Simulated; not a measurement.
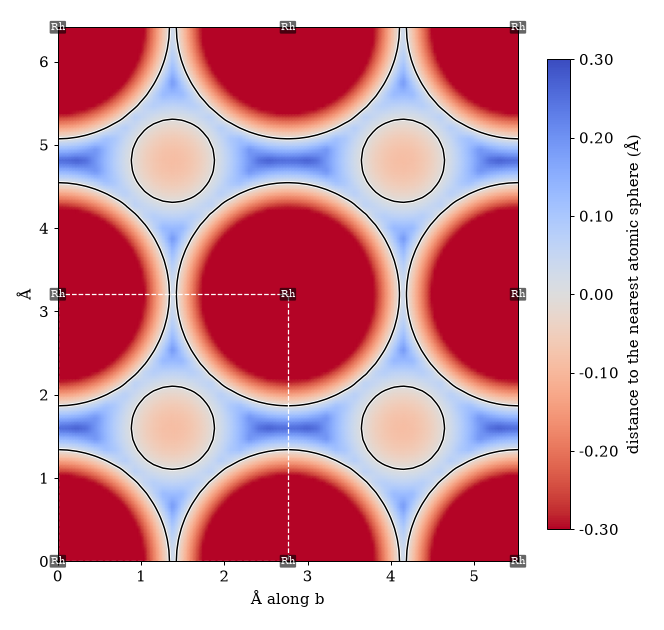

Map of the distance to the nearest atomic sphere in TiRh in space group P4/mmm, computed on the section x = 0.000 (parallel to b and c; the dashed line is one cell). The black line marks the spheres' surfaces; positive values are empty space; unlabelled circles belong to atoms above or below the section.

Atoms are hard spheres with metallic radii: Ti 1.47 Å, Rh 1.34 Å.

Origin of the cell: coordinates from a relaxation at a target pressure of 60 GPa with the program, DFT PBE, scalar-relativistic, plane waves, PAW.

```yaml
crystal:
  lattice:
    - [2.76233, 0.00000, 0.00000]
    - [0.00000, 2.76233, 0.00000]
    - [0.00000, 0.00000, 3.20562]
  atoms:
    - { symbol: Ti, position: [0.50000, 0.50000, 0.50000] }
    - { symbol: Rh, position: [0.00000, 0.00000, 0.00000] }
```

### Where is the largest hole in this section, and how large is it?

At 0.000, 0.106, 0.500 (fractional), where the distance reaches 0.29 Å; it is enclosed by 2 Rh + 2 Ti (then 2 Ti). It is the largest hole of the crystal.

### How much of the crystal lies outside the spheres?

About 11 % of the cell's volume, and 27 % of this section's area.

### What can pass through?

The largest sphere that fits anywhere has a diameter of 0.58 Å; the largest that can travel through the crystal, about 0.3 Å.

The run behind this (2 atoms in its input) took 52 s of wall time on one thread (processor not recorded). The program was a development build.
